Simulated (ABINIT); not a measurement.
# Geometry relaxation, with input and output: SiO₂ (part 4 of 4)

Continued. System: SiO₂ (9 atoms in the cell). Method: Kohn-Sham DFT of a periodic cell, PBEsol, JTH PAW PBE v2.0, no spin polarisation (ABINIT 10.8.3); cutoff 625.86 eV, 5×5×4 k-mesh, fermi-dirac of 0.05 eV. The structure derives from a Materials Project entry.

Geometry of the input (Å; fractional positions):
```
5.0605  0.0000  0.0000
-2.5303  4.3825  0.0000
0.0000  0.0000  5.5414
Si 0.5000  0.0000  0.0000
Si 0.5000  0.5000  0.6667
Si -0.0000  0.5000  0.3333
O  0.2086  0.7914  0.1667
O  0.2086  0.4172  0.5000
O  0.4172  0.2086  0.8333
O  0.7914  0.2086  0.1667
O  0.7914  0.5828  0.5000
O  0.5828  0.7914  0.8333
```

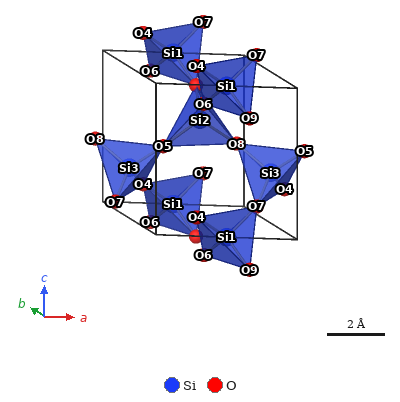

**Figure 1.** The geometry at step 2 of the log (polyhedral view of the cell of the calculation, seen slightly off an axis; polyhedra are completed across the faces of the cell; atoms are numbered from 1 in the order of the input).

Log, continued:
```
 cartesian forces (eV/Angstrom) at end:
    1      0.00000000000000     0.00000000000000    -0.00000000000000
    2      0.00000000000000     0.00000000000000    -0.00000000000000
    3      0.00000000000000     0.00000000000000     0.00000000000000
    4     -0.00026971063106     0.00015571750545     0.00000000000000
    5     -0.00000000000000    -0.00031143501090     0.00000000000000
    6     -0.00026971063106    -0.00015571750545     0.00000000000000
    7      0.00026971063106    -0.00015571750545     0.00000000000000
    8     -0.00000000000000     0.00031143501090     0.00000000000000
    9      0.00026971063106     0.00015571750545     0.00000000000000
 frms,max,avg= 1.4681187E-04 3.1143501E-04   0.000E+00  0.000E+00  0.000E+00 e/A
 length scales=  9.577938140613  9.577938140526 10.485806793078 bohr
              =  5.068426588013  5.068426587967  5.548849989064 angstroms
 Fermi (or HOMO) energy (eV) =   4.09560   Average Vxc (eV)=  -8.86733
 Eigenvalues (   eV  ) for nkpt=  15  k points:
 kpt#   1, nband= 30, wtk=  0.01000, kpt=  0.0000  0.0000  0.0000 (reduced coord)
 -18.98068  -17.50772  -17.50772  -16.89812  -16.85225  -16.85225   -8.21762   -8.21762
  -5.37632   -5.09043   -4.99462   -4.99461   -2.51380   -2.49203   -2.49202   -2.20068
  -1.34284   -1.33478   -1.33478   -0.61214   -0.61214   -0.08850   -0.08850    0.18759
   5.96038    9.23275    9.23275    9.46364    9.46364   10.29758
 prteigrs : prtvol=0 or 1, do not print more k-points.

--- !EnergyTerms
iteration_state     : {dtset: 1, itime: 5, icycle: 1, }
comment             : Components of total free energy in Hartree
kinetic             :  5.16416482770860E+01
hartree             :  4.23068791647598E+01
xc                  : -2.49257402776591E+01
Ewald energy        : -6.45802940300282E+01
psp_core            :  2.40548635042031E+00
local_psp           : -1.27680964552523E+02
PAW spherical_terms :  1.18349379372612E+01
internal            : -1.08998047130683E+02
'-kT*entropy'       :  3.75883816424685E-15
total_energy        : -1.08998047130683E+02
total_energy_eV     : -2.96598796053065E+03
...

--- !EnergyTermsDC
iteration_state     : {dtset: 1, itime: 5, icycle: 1, }
comment             : '"Double-counting" decomposition of free energy'
band_energy         : -1.15316539039177E+01
Ewald energy        : -6.45802940300282E+01
psp_core            :  2.40548635042031E+00
xc_dc               : -3.88068317142128E+01
PAW spherical_terms :  3.51525015056908E+00
internal            : -1.08998043147169E+02
'-kT*entropy'       :  3.75883816424685E-15
total_energy_dc     : -1.08998043147169E+02
total_energy_dc_eV  : -2.96598785213373E+03
...

--- !EnergyTermsWithPAWCore
iteration_state     : {dtset: 1, itime: 5, icycle: 1, }
comment             : 'Components of total free energy, including PAW core contributions'
Total energy        : -1.31911625422776E+03
Total energy DC     : -1.31911625024424E+03
Total energy (eV)   : -3.58949818971432E+04
Total energy DC (eV): -3.58949817887463E+04
...

 rms coord change=  2.5624E-04   atom, delta coord (reduced):
     1        0.000000000000     -0.000000000000      0.000000000000
     2        0.000000000000      0.000000000000      0.000000000000
     3       -0.000000000000      0.000000000000      0.000000000000
     4       -0.000271778594      0.000271778594      0.000000000000
     5       -0.000271778594     -0.000543557188      0.000000000000
     6       -0.000543557188     -0.000271778594      0.000000000000
     7        0.000271778594     -0.000271778594      0.000000000000
     8        0.000271778594      0.000543557188      0.000000000000
     9        0.000543557188      0.000271778594      0.000000000000

 Cartesian components of stress tensor (hartree/bohr^3)
  sigma(1 1)=  4.90858397E-07  sigma(3 2)=  0.00000000E+00
  sigma(2 2)=  4.90858447E-07  sigma(3 1)=  0.00000000E+00
  sigma(3 3)=  1.16429749E-07  sigma(2 1)= -1.74358417E-14

-Cartesian components of stress tensor (GPa)         [Pressure= -1.0770E-02 GPa]
- sigma(1 1)=  1.44415526E-02  sigma(3 2)=  0.00000000E+00
- sigma(2 2)=  1.44415541E-02  sigma(3 1)=  0.00000000E+00
- sigma(3 3)=  3.42548149E-03  sigma(2 1)= -5.12980174E-10

== END DATASET(S) ==============================================================
================================================================================

 -outvars: echo values of variables after computation  --------
            acell      9.5779381406E+00  9.5779381405E+00  1.0485806793E+01 Bohr
           etotal     -1.0899804315E+02
            fcart      1.7570621566E-29  1.4117217208E-22 -3.7397683433E-25
                       7.0282486262E-30  1.4117216599E-22 -3.7397683433E-25
                       1.4935028331E-29  1.4117216143E-22  4.6747104291E-25
                      -5.2450366957E-06  3.0282233482E-06  4.6747104291E-26
                      -0.0000000000E+00 -6.0564466964E-06  4.6747104291E-26
                      -5.2450366957E-06 -3.0282233482E-06  4.6747104291E-26
                       5.2450366957E-06 -3.0282233482E-06  4.6747104291E-26
                      -0.0000000000E+00  6.0564466964E-06  4.6747104291E-26
                       5.2450366957E-06  3.0282233482E-06  4.6747104291E-26
            rprim      1.0000000000E+00  0.0000000000E+00  0.0000000000E+00
                      -5.0000000000E-01  8.6602540378E-01  0.0000000000E+00
                       0.0000000000E+00  0.0000000000E+00  1.0000000000E+00
           strten      4.9085839724E-07  4.9085844696E-07  1.1642974933E-07
                       0.0000000000E+00  0.0000000000E+00 -1.7435841724E-14
           xangst      2.5342132940E+00 -4.8432371431E-35  2.7379826747E-16
                       1.2671066470E+00  2.1946930912E+00  3.6992333260E+00
                      -1.2671066470E+00  2.1946930912E+00  1.8496166630E+00
                      -9.5032802320E-01  3.4749295950E+00  9.2480833151E-01
                       1.1041602756E-11  1.8289131749E+00  2.7744249945E+00
                       1.5838852708E+00  9.1445658745E-01  4.6240416576E+00
                       3.4845413172E+00  9.1445658745E-01  9.2480833151E-01
                       2.5342132940E+00  2.5604730075E+00  2.7744249945E+00
                       9.5032802324E-01  3.4749295950E+00  4.6240416576E+00
             xred      5.0000000000E-01 -1.1033973640E-35  4.9343245539E-17
                       5.0000000000E-01  5.0000000000E-01  6.6666666667E-01
                       2.3411527078E-18  5.0000000000E-01  3.3333333333E-01
                       2.0833359141E-01  7.9166640859E-01  1.6666666667E-01
                       2.0833359141E-01  4.1666718281E-01  5.0000000000E-01
                       4.1666718281E-01  2.0833359141E-01  8.3333333333E-01
                       7.9166640859E-01  2.0833359141E-01  1.6666666667E-01
                       7.9166640859E-01  5.8333281719E-01  5.0000000000E-01
                       5.8333281719E-01  7.9166640859E-01  8.3333333333E-01
 Calculation completed.
```

Trajectory as extended XYZ (Å, eV, eV/Å), 5 frames, from step=0 to step=4:
```
9
Lattice="5.0605 0.0000 0.0000 -2.5303 4.3825 0.0000 0.0000 0.0000 5.5414" Properties=species:S:1:pos:R:3:forces:R:3 step=0 energy=-2965.98579
Si    2.5303    0.0000    0.0000    0.0000   0.0000   0.0000
Si    1.2651    2.1913    3.6942    0.0000   0.0000   0.0000
Si   -1.2651    2.1913    1.8471    0.0000   0.0000   0.0000
O    -0.9468    3.4683    0.9236   -0.0527   0.0304   0.0000
O     0.0000    1.8284    2.7707    0.0000  -0.0608   0.0000
O     1.5835    0.9142    4.6178   -0.0527  -0.0304   0.0000
O     3.4770    0.9142    0.9236    0.0527  -0.0304   0.0000
O     2.5303    2.5541    2.7707    0.0000   0.0608   0.0000
O     0.9468    3.4683    4.6178    0.0527   0.0304   0.0000
9
Lattice="5.0655 0.0000 0.0000 -2.5327 4.3868 0.0000 0.0000 0.0000 5.5466" Properties=species:S:1:pos:R:3:forces:R:3 step=1 energy=-2965.98746
Si    2.5327    0.0000    0.0000    0.0000   0.0000   0.0000
Si    1.2664    2.1934    3.6977    0.0000   0.0000   0.0000
Si   -1.2664    2.1934    1.8489    0.0000   0.0000   0.0000
O    -0.9483    3.4720    0.9244   -0.0275   0.0159   0.0000
O     0.0000    1.8296    2.7733    0.0000  -0.0318   0.0000
O     1.5845    0.9148    4.6222   -0.0275  -0.0159   0.0000
O     3.4810    0.9148    0.9244    0.0275  -0.0159   0.0000
O     2.5327    2.5572    2.7733    0.0000   0.0318   0.0000
O     0.9483    3.4720    4.6222    0.0275   0.0159   0.0000
9
Lattice="5.0689 0.0000 0.0000 -2.5344 4.3898 0.0000 0.0000 0.0000 5.5501" Properties=species:S:1:pos:R:3:forces:R:3 step=2 energy=-2965.98781
Si    2.5344    0.0000    0.0000    0.0000   0.0000   0.0000
Si    1.2672    2.1949    3.7001    0.0000   0.0000   0.0000
Si   -1.2672    2.1949    1.8500    0.0000   0.0000   0.0000
O    -0.9494    3.4746    0.9250   -0.0091   0.0052   0.0000
O     0.0000    1.8303    2.7751    0.0000  -0.0105   0.0000
O     1.5851    0.9151    4.6251   -0.0091  -0.0052   0.0000
O     3.4838    0.9151    0.9250    0.0091  -0.0052   0.0000
O     2.5344    2.5595    2.7751    0.0000   0.0105   0.0000
O     0.9494    3.4746    4.6251    0.0091   0.0052   0.0000
9
Lattice="5.0689 0.0000 0.0000 -2.5344 4.3898 0.0000 0.0000 0.0000 5.5501" Properties=species:S:1:pos:R:3:forces:R:3 step=3 energy=-2965.98782
Si    2.5344    0.0000    0.0000    0.0000   0.0000   0.0000
Si    1.2672    2.1949    3.7000    0.0000   0.0000   0.0000
Si   -1.2672    2.1949    1.8500    0.0000   0.0000   0.0000
O    -0.9495    3.4747    0.9250   -0.0079   0.0046   0.0000
O     0.0000    1.8302    2.7750    0.0000  -0.0092   0.0000
O     1.5850    0.9151    4.6251   -0.0079  -0.0046   0.0000
O     3.4839    0.9151    0.9250    0.0079  -0.0046   0.0000
O     2.5344    2.5596    2.7750    0.0000   0.0092   0.0000
O     0.9495    3.4747    4.6251    0.0079   0.0046   0.0000
9
Lattice="5.0684 0.0000 0.0000 -2.5342 4.3894 0.0000 0.0000 0.0000 5.5488" Properties=species:S:1:pos:R:3:forces:R:3 step=4 energy=-2965.98785
Si    2.5342    0.0000    0.0000    0.0000   0.0000   0.0000
Si    1.2671    2.1947    3.6992    0.0000   0.0000   0.0000
Si   -1.2671    2.1947    1.8496    0.0000   0.0000   0.0000
O    -0.9503    3.4749    0.9248   -0.0003   0.0002   0.0000
O     0.0000    1.8289    2.7744    0.0000  -0.0003   0.0000
O     1.5839    0.9145    4.6240   -0.0003  -0.0002   0.0000
O     3.4845    0.9145    0.9248    0.0003  -0.0002   0.0000
O     2.5342    2.5605    2.7744    0.0000   0.0003   0.0000
O     0.9503    3.4749    4.6240    0.0003   0.0002   0.0000
```

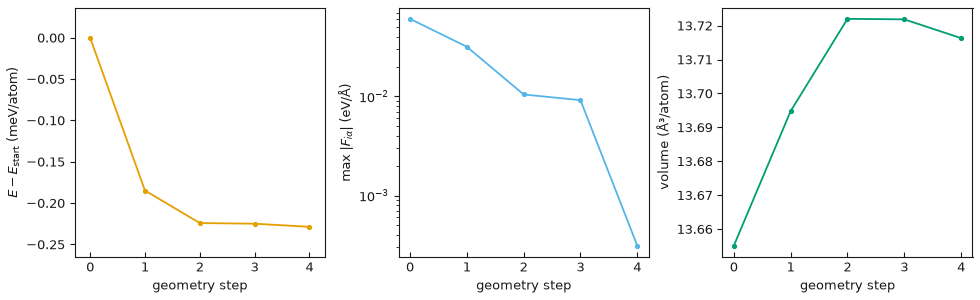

**Figure 2.** Progress of the relaxation, step by step (steps are counted from 0). No atom moves by more than 0.005 Å relative to the cell. Cell: a = b 5.061 → 5.068 Å (+0.2 %), c 5.541 → 5.549 Å (+0.1 %). Volume +0.4 %. The space group stays P6_422 (No. 181). The energy falls by 0.2 meV per atom in 4 geometry steps. Largest force component: 0.061 eV/Å at the start, 0.00031 eV/Å at the end. (Atoms are counted from 1 in the order of the input.)

A run of the PBEsol cell relaxation behind this (9 atoms in its input) took 4.3 min of wall time on 4 MPI ranks of Intel Xeon Platinum 8259CL (Skylake/Cascade Lake). Launch command: `mpirun --bind-to none -np 4 abinit run.abi > log 2>&1`. The host was shared with other jobs, which can slow a run.
